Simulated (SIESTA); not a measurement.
System: MgO₂, space group R-3m (No. 166).

Structure:
```cif
data_structure
_symmetry_space_group_name_H-M 'P 1'
_symmetry_Int_Tables_number 1
_cell_length_a 3.9549
_cell_length_b 3.9549
_cell_length_c 3.9549
_cell_angle_alpha 47.878
_cell_angle_beta 47.878
_cell_angle_gamma 47.878
_cell_volume 31.17
loop_
_atom_site_label
_atom_site_type_symbol
_atom_site_fract_x
_atom_site_fract_y
_atom_site_fract_z
_atom_site_occupancy
Mg1 Mg 0.00000 0.00000 0.00000 1
O1 O 0.57121 0.57121 0.57121 1
O2 O 0.42879 0.42879 0.42879 1
```

Method: DFT in numerical atomic orbitals with pseudopotentials, no spin polarisation; energies at scaled volumes of the given cell, shape and fractions fixed, counted from the fit's minimum, third-order Birch-Murnaghan fit (SIESTA 5.4.2). Level: PBEsol.

k mesh 10×10×10; occupations Fermi–Dirac; smearing width 0.05 eV; potentials PseudoDojo 0.4 standard, converted to PSML, two zetas on semicore shells; program settings basis DZP, mesh cutoff 800 Ry.

What does the calculation give for the energy and pressure against volume? The volume takes the values 9.77, 9.97, 10.18, 10.39, 10.60, 10.81, 11.01 Å³/atom.

A third-order Birch–Murnaghan fit gives V0 = 10.24 Å³/atom, B0 = 137 GPa and B′ = 3.8. The energy is 9.98 meV/atom at volume 9.77 Å³/atom and 22.40 meV/atom at 11.01 Å³/atom; the lowest computed point is at volume 10.18 Å³/atom (0.13 meV/atom). The pressure falls from 7.04 GPa at volume 9.77 Å³/atom to −8.61 GPa at 11.01 Å³/atom, and changes sign near 10.24 Å³/atom.

```
volume (Å³/atom)  energy (meV/atom)  pressure (GPa)
            9.77               9.98            7.04
            9.97               3.03            3.74
           10.18               0.13            0.77
           10.39               0.95           -1.96
           10.60               5.10           -4.42
           10.81              12.48           -6.64
           11.01              22.40           -8.61
```

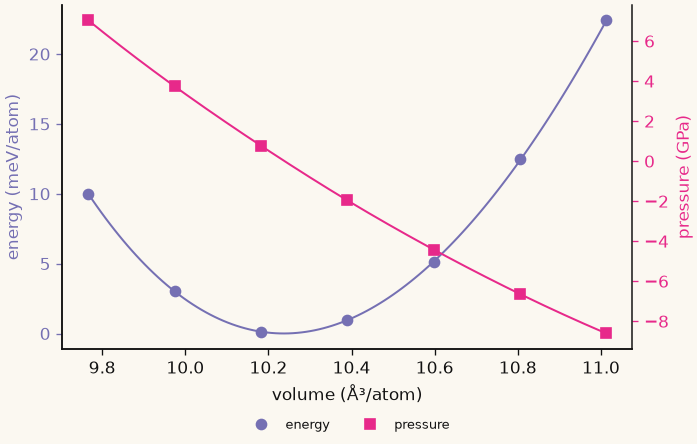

Keep in mind: mulliken charges mean little with such far-reaching orbitals; the atomic fractions, and in a volume scan the shape, are frozen while scaling, which makes layered, chain and framework solids too stiff.

Cost: the PBEsol equation of state behind this (3 atoms in its input) took 4.8 min (wall time) on one thread of Intel Xeon 6975P-C (Granite Rapids). The host was shared, so the time is rough.
